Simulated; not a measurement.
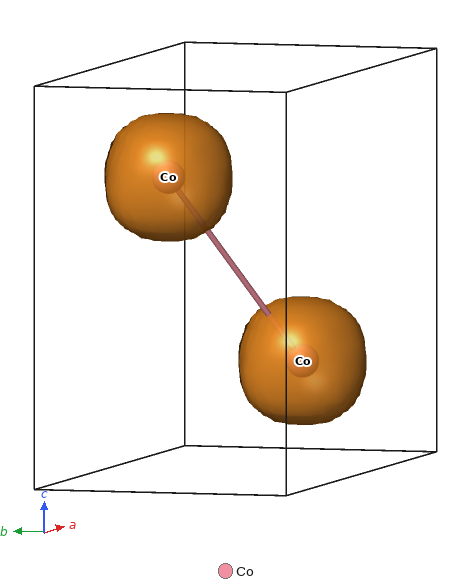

Figure. Co. Isosurface of the spin density (up minus down) at +0.4 e/Å³ (orange), seen at an oblique angle. Sticks mark near contacts.

Space group P-3m1; a cell that goes back to a database of computed crystals (as listed there, or changed since), not necessarily the ambient phase; spin-polarised.

Computed with DFT r2SCAN, scalar-relativistic, plane waves, PAW.

Q: Where is the spin, and how is it ordered?

A: The largest spin moments sit on Co: +1.9 μB (×2) in one cell of 2 atoms: parallel main moments (a ferromagnetic arrangement) in this solution. The cell of the calculation (2 atoms) carries 3.6 μB of net spin moment.

A run of the r2SCAN single point behind this (2 atoms in its input) took 56 s on one thread of Arm Neoverse V2, with a peak memory of 0.57 GiB. The host was shared with other jobs. The program was a development build.
